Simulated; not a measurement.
System: PtS, space group P4_2/mmc (No. 131), 4 atoms in the cell. The cell is scaled at fixed shape and fractional positions. At 18.67 Å³/atom, a = 3.494 Å, c = 6.116 Å (tetragonal axes). PBEsol, built-in PAW, no spin polarisation, no spin-orbit coupling, 8×8×5 k mesh, 420 eV cutoff.

At 18.67 Å³/atom the lowest conduction levels at the points plotted lie 0.42 eV (M), 1.30 eV (X) and 3.44 eV (Γ) above the valence top at M.

**How does each level move from 17.55 Å³/atom to 19.79 Å³/atom?**

M falls by 0.55 eV, X rises by 0.34 eV and Γ falls by 0.66 eV. Straight lines against ln V have slopes of −4.6 eV at M, +2.8 eV at X and −5.4 eV at Γ. The lowest is the one at M, over the whole range, so among these points the gap stays direct.

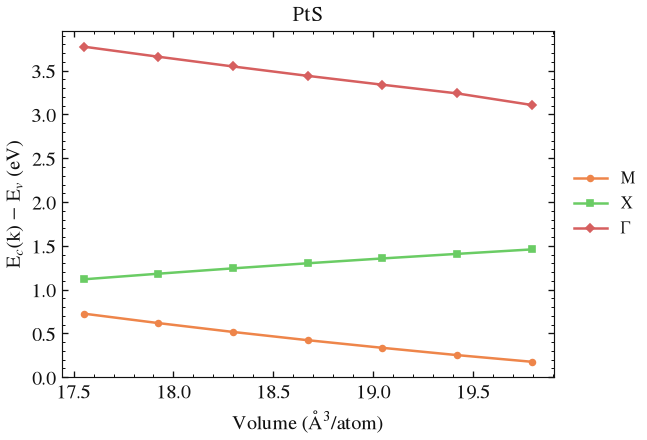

Lowest conduction level at each named k point, counted from the valence-band top at M.

| volume | M (eV) | X (eV) | Γ (eV) |
| --- | --- | --- | --- |
| 17.55 Å³/atom | 0.73 | 1.12 | 3.77 |
| 17.93 Å³/atom | 0.62 | 1.18 | 3.66 |
| 18.30 Å³/atom | 0.52 | 1.24 | 3.55 |
| 18.67 Å³/atom | 0.42 | 1.30 | 3.44 |
| 19.05 Å³/atom | 0.34 | 1.36 | 3.34 |
| 19.42 Å³/atom | 0.25 | 1.41 | 3.24 |
| 19.79 Å³/atom | 0.18 | 1.46 | 3.11 |

Spin-orbit coupling is left out, which matters for Pt. The PAW data sets were made with another functional. LDA, GGA and most meta-GGA functionals understate gaps. The cell comes from a database of computed structures, and whether it is the stable form of this composition wasn't checked.

Wall-clock times with 4 atoms in the input: PBEsol single point (6 runs), 6.7 to 10 s each on 2 threads of Intel Xeon at 2.5 GHz (Skylake/Cascade Lake); PBEsol band structure, 8.8 s on one thread of Intel Xeon at 2.3 GHz. Launch command of the longest: `dft run input.yaml --threads 2 --pin off --max-ram 5632MiB --backend cpu --events-out ev --progress --plain --runs-dir out`. Each time covers all that its run computed. The hosts were shared with other jobs. The program was a development build.
